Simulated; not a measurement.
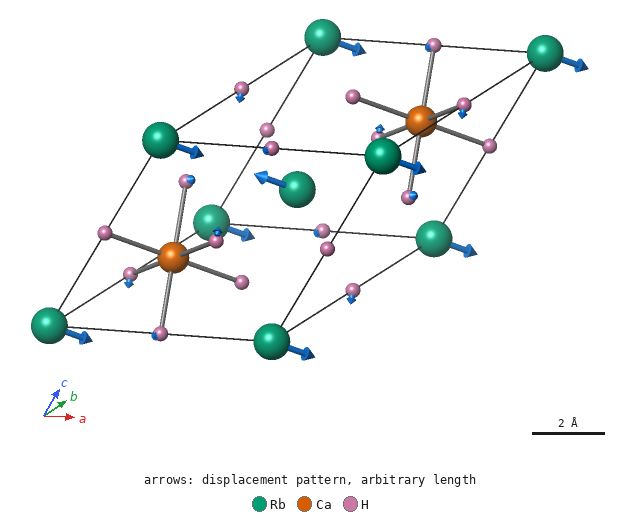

One vibrational mode of crystalline RbCaH$_{3}$ at the zone centre of a doubled cell. Displacements are drawn as blue arrows; their common scale and sign are arbitrary. Style: ball-and-stick. Shown: the cell of the calculation, from a free direction. Only the shorter bonds are drawn.

Level of theory: DFT PBE, scalar-relativistic, plane waves, PAW. (plane-wave cutoff 420 eV; k-point mesh 4 × 4 × 4; occupations gaussian; smearing width 0.05 eV; no spin polarisation)

Frequencies are those without the non-analytic (LO–TO) term.

**What mode is this, and where does it lie in the spectrum?**

This is a triply degenerate mode (one member of the set is drawn) at 63 cm⁻¹, the lowest level (the three translations aside). The Ca atoms stay at rest; atoms of one kind move against one another, with no net shift of any sublattice. It changes sign from one half of the doubled cell to the other: it belongs to the zone boundary, q = (1/2, 1/2, 1/2) in the reciprocal vectors of the undoubled cell.

Cost: the PBE phonon run behind this took 11 s on 2 threads of Arm Neoverse V2, with a peak memory of 0.46 GiB. The command was `dft run input.yaml --threads 2 --pin off --max-ram 5120MiB --backend cpu --events-out ev --progress --plain --runs-dir out`. The host was shared, and the program was a development build.
